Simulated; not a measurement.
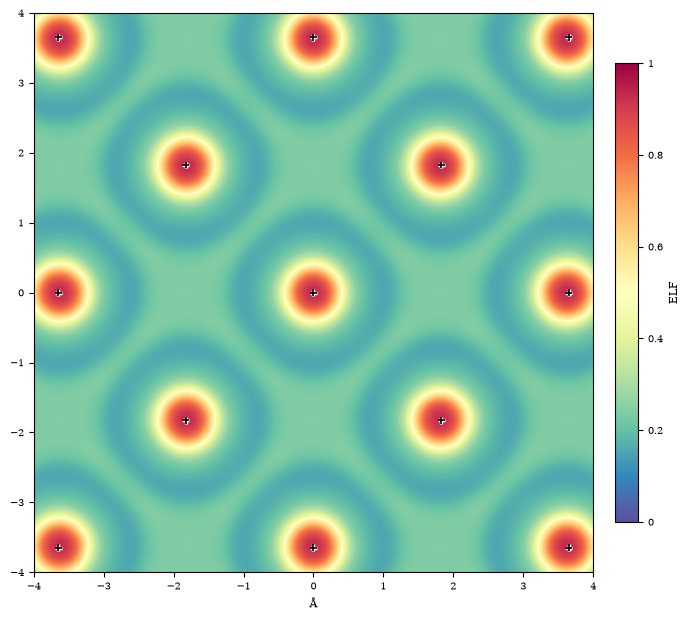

The electron localisation function on a plane through atoms (crosses mark nuclei in the plane).

These are results of an electronic-structure code, DFT, PBE, PAW with the program's default frozen-core files, scalar-relativistic, not measurements.

Candidates:
A. MgSe, a = 6.00 Å, b = 6.00 Å, c = 6.00 Å, α = 90.00°, β = 90.00°, γ = 90.00°. Space group F-43m.
B. Cu, a = 3.65 Å, b = 3.65 Å, c = 3.65 Å, α = 90.00°, β = 90.00°, γ = 90.00°. Space group Fm-3m; computed pressure about −2 GPa in this cell; computed without spin polarisation.
C. Ta, a = 6.21 Å, b = 6.21 Å, c = 6.21 Å, α = 90.00°, β = 90.00°, γ = 90.00°. Space group Fd-3m; computed pressure about −3 GPa in this cell.

Which candidate gave the map?

Answer. Candidate B: Cu on the (010) plane of the conventional cell, which holds Cu. Cu–Cu (2.58 Å): the ELF is about 0.20 at the midpoint; no localised pair shows between them.

Run times: 3 timed runs behind this took 2.1 to 19 s of wall time each, on one thread of various Arm Neoverse and Intel Xeon processors. The hosts were shared, so the times are rough. The program was a development build.
